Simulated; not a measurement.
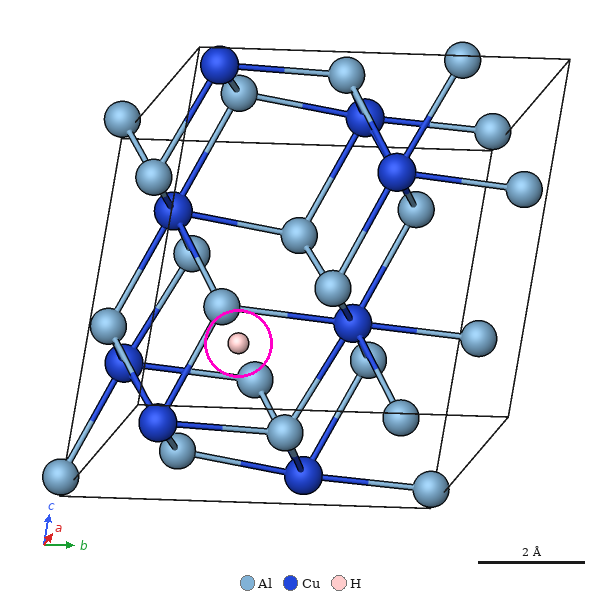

This ball-and-stick model is shown from a general direction. The supercell is outlined; an atom on or near a face, edge or corner is repeated at each equivalent position. The host is Al₂Cu, in a cell of 18 sites, and the cell is neutral. A ring marks the defect's site.

Q: What defect is present?

A: An interstitial hydrogen atom. It has no bonds drawn to it.

The atoms were relaxed in the host's cell with the program, DFT PBE, scalar-relativistic, plane waves, PAW.

Run time: the PBE relaxation behind this (19 atoms in its input) needed 8.8 s (wall time) on 4 threads of virtual AMD Turin (Zen 5), with a peak memory of 0.47 GiB. The machine was shared with other jobs. The program was a development build.
